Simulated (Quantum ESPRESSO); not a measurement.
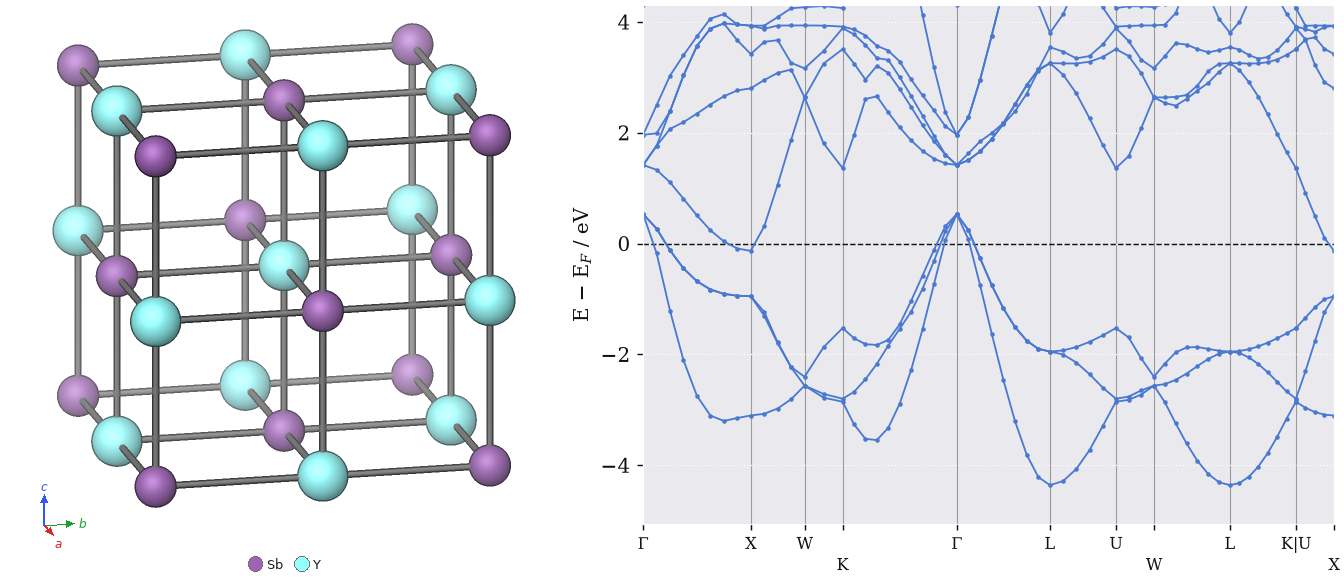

Band structure, beside the structure. Energies are counted from the Fermi level. The path has few k points, so lines between them are rough.

Calculation on rocksalt YSb, space group Fm-3m (No. 225), 2 atoms in the primitive cell; cubic a = 6.190 Å.

Level of theory: r2SCAN, SG15 PBE 1.2, no spin polarisation, no spin-orbit coupling, 6×6×6 k mesh, 952 eV cutoff, Fermi-Dirac smearing of 0.05 eV; code Quantum ESPRESSO.

> Is there a gap at the Fermi level?

A metal: bands cross the Fermi level along this path.

> Which levels at W lie nearest to the Fermi level?

At W the nearest levels lie 2.40 eV below and 2.64 eV above the Fermi level.

The k mesh is coarse. The potentials were made for another functional. Spin-orbit coupling is left out, which matters for Sb. Bands are joined in order of energy, so crossings between the computed points show as kinks or gaps.

Time and hardware: a run of the r2SCAN band structure behind this (2 atoms in its input) took 2.8 min of wall time on 4 MPI ranks of Arm Neoverse V2. The host was shared, so the time is rough. The version of Quantum ESPRESSO was 7.5.
